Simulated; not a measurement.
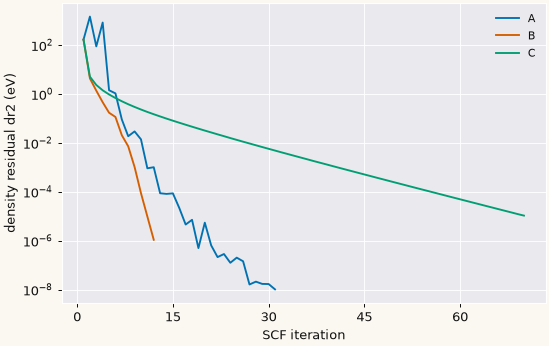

The same cell was run with different SCF settings; each curve is one run.
System: KCoF3 (Pm-3m, 5 atoms in the cell).
Method: DFT, LDA+U, PAW, plane waves, scalar-relativistic; cutoff 420 eV, 5×5×5 k-mesh, Fermi–Dirac smearing of 0.02 eV, collinear spins, U = 3.32 eV on Co d.

A: Broyden, beta 1.0, history 3, no preconditioner
B: iteration limit 12
C: linear mixing, beta 0.2, Kerker

Question: How did each run end?

Answer: Run A converged in 31 iterations. Run B stopped unconverged after 12 (cut off while converging fast). Run C stopped unconverged after 70 (slow but unfinished convergence).

Cost: 3 timed runs behind this (inputs of 5 atoms; 2 unconverged or failed) lasted 2.2 to 5.7 s of wall time each, on 2 threads of Arm Neoverse V2. The hosts were shared, so the times are rough. The program was a development build.
